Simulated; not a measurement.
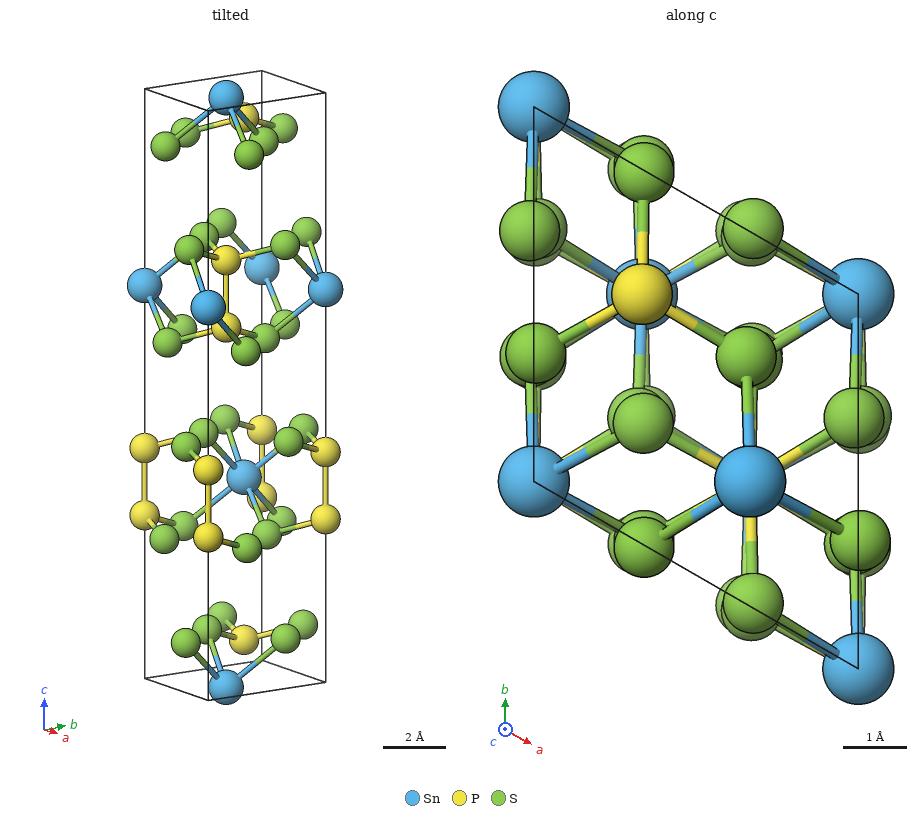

Ball-and-stick drawing of the structure, looking slightly off an axis and along the c axis. The parallelepiped is the conventional unit cell.

SnP$_{2}$S$_{6}$, space group R3 (No. 146), a = 6.02 Å, b = 6.02 Å, c = 19.48 Å, α = 90.00°, β = 90.00°, γ = 120.00°.

Results below were computed with DFT, PBE, plane waves, PAW; the settings were a kinetic-energy cutoff of 420 eV, k-points about 0.31 Å⁻¹ apart, no spin polarisation.

Is the electronic structure metallic or gapped?

A semiconductor at this level, with a gap of 1.34 eV, indirect; the smallest direct gap is 1.61 eV.

What is the optical dielectric constant?

ε∞ averages 6.8.

The cell started as a structure listed in the Materials Project. Earlier steps of the study may have refined or changed the cell and positions. The program was used for an electronic-structure calculation on it.

Run time: the run behind this (9 atoms in its input) took 40 s of wall time on 8 threads of Intel Xeon Platinum 8488C (Sapphire Rapids). The host was shared, so the time is rough. The program was a development build.
